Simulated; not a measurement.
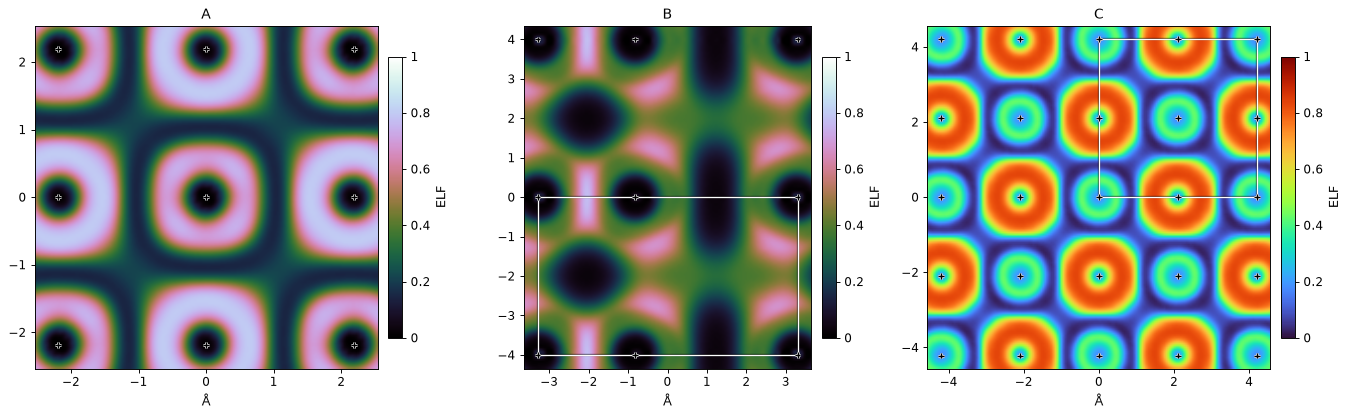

The ELF of 3 systems, each on a plane through atoms (crosses mark nuclei in the plane).

Computed with DFT PBEsol, scalar-relativistic, plane waves, PAW.

System 1: MgO, the (010) plane of the conventional cell. Space group Fm-3m.

```xyz
8
Lattice="4.2142 0.0000 0.0000 0.0000 4.2142 0.0000 0.0000 0.0000 4.2142" Properties=species:S:1:pos:R:3 pbc="T T T"
Mg    0.0000    0.0000    0.0000
Mg    2.1071    2.1071    0.0000
Mg    2.1071    0.0000    2.1071
Mg    0.0000    2.1071    2.1071
O     2.1071    0.0000    0.0000
O     0.0000    2.1071    0.0000
O     0.0000    0.0000    2.1071
O     2.1071    2.1071    2.1071
```

System 2: Ge, the (11̄0) plane of the conventional cell. Space group P6₃/mmc; a cell that goes back to a database of computed crystals (as listed there, or changed since), not necessarily the ambient phase.

```
Ge
1.0
     3.99864    0.00000    0.00000
    -1.99932    3.46292    0.00000
     0.00000    0.00000    6.59206
Ge
4
Direct
  0.66667 0.33333 0.06278
  0.33333 0.66667 0.56278
  0.66667 0.33333 0.43722
  0.33333 0.66667 0.93722
```

System 3: TaN, the (001) plane of the conventional cell. Space group Fm-3m.

```
Ta N
1.0
     4.37569    0.00000    0.00000
     0.00000    4.37569    0.00000
     0.00000    0.00000    4.37569
Ta N
4 4
Direct
  0.50000 0.00000 0.00000
  0.00000 0.50000 0.00000
  0.00000 0.00000 0.50000
  0.50000 0.50000 0.50000
  0.00000 0.00000 0.00000
  0.50000 0.50000 0.00000
  0.50000 0.00000 0.50000
  0.00000 0.50000 0.50000
```

Q: Match each panel to its system.

A: Panel A is system 3, TaN: the plane holds Ta and N. Ta–N (2.19 Å): the ELF peaks at about 0.80 in the valence shell of N, 0.7 Å from its nucleus, and is about 0.15 at the midpoint; no shared electron pair shows on this line. Panel B is system 2, Ge: the plane holds Ge. Ge–Ge (2.47 Å): the ELF peaks at about 0.75 between the atoms. Panel C is system 1, MgO: the plane holds Mg and O. Mg–O (2.11 Å): the ELF peaks at about 0.85 in the valence shell of O, 0.6 Å from its nucleus, and is about 0.35 at the midpoint: a largely ionic contact.

Time and hardware: 3 timed runs behind this (PBEsol cell relaxation; inputs of 2 to 4 atoms) took 16 to 24 s of wall time each, on 1 to 2 threads of various AMD EPYC, Arm Neoverse and Intel Xeon processors. Launch command of the longest: `dft run input.yaml --threads 2 --pin off --max-ram 5120MiB --backend cpu --events-out ev --progress --plain --runs-dir out`. The hosts were shared, and the program was a development build.
